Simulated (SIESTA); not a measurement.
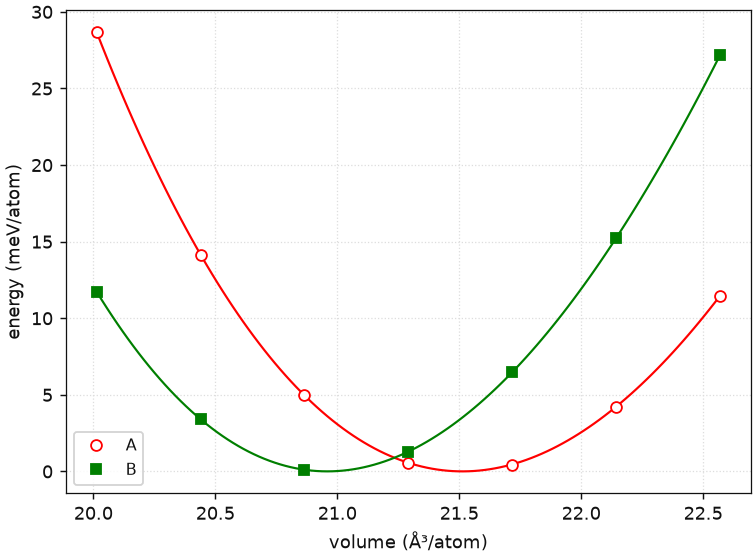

The plot gives the computed energy against volume, with one curve for each functional, for SiGe (space group P6_3mc). The labels are replaced by letters. In alphabetical order the cases are: LDA; PBEsol.

Method: DFT in numerical atomic orbitals with pseudopotentials, no spin polarisation; energies at scaled volumes of the given cell, shape and fractions fixed, counted from the fit's minimum, third-order Birch-Murnaghan fit (SIESTA 5.4.2). All runs: no spin polarisation.

```
       setting                                                                     value
        k mesh                                                                     8×8×4
   occupations                                                               Fermi–Dirac
smearing width                                                                   0.05 eV
    potentials  PseudoDojo 0.4 standard, converted to PSML, two zetas on semicore shells
```

Question: Which letter stands for which functional?

Answer: A: PBEsol; B: LDA.

Caveats: mulliken charges of long orbitals; the atomic fractions, and in a volume scan the shape, are frozen while scaling, which makes layered, chain and framework solids too stiff.

Wall times with 4 atoms in the input: PBEsol single point (7 runs), 98 s to 1.9 min each; LDA single point (7 runs), 2.2 to 2.6 min each; PBEsol equation of state, 12 min; LDA equation of state, 17 min. They ran on one thread of Arm Neoverse V2 or Intel Xeon Platinum 8259CL (Skylake/Cascade Lake). Each time covers all that its run computed. The hosts were shared with other jobs.
